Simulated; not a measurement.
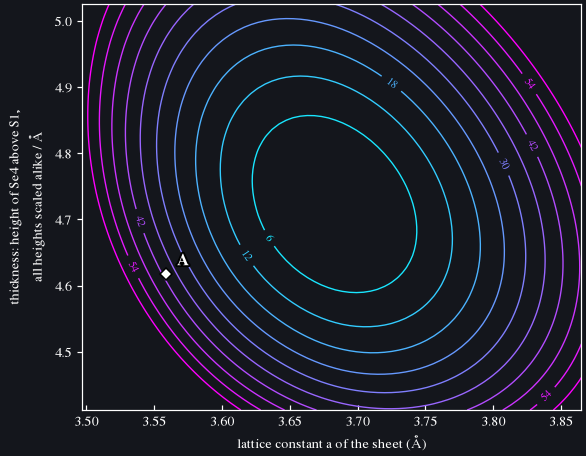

A two-dimensional sheet of Ga₂SeS (4 atoms in the cell). The lattice constant and the thickness of a sheet are varied, nothing relaxed. Coordinates scanned: (1) lattice constant a of the sheet (both vectors scaled alike); (2) thickness: height of Se4 above S1, all heights scaled alike. The scan uses a 7 × 7 grid. Points are written as (first, second). All energies are given in meV/atom relative to the lowest grid point. These are results of DFT PBE+D3(BJ), scalar-relativistic, plane waves, PAW, not measurements. Settings: cutoff 420 eV, k-mesh 9×9×1, gaussian smearing 0.02 eV, no spin polarisation.

The picture shows contour lines labelled in meV/atom (none above 60), the point A. Between grid points the surface is interpolated.

> Which way does the force act at A, and how strong is it?

A, at (3.559 Å, 4.617 Å), is not a stationary point. The computed force is 570 meV/atom for each Å towards larger values of the first coordinate and 150 meV/atom for each Å towards larger values of the second coordinate.

Run time: the run behind this (4 atoms in its input) needed 21 min of wall time on one thread of Arm Neoverse N1. Launch command: `dft run input.yaml --threads 1 --pin off --max-ram 3072MiB --backend cpu --events-out ev --progress --plain --runs-dir out`. The host was shared, and the program was a development build.
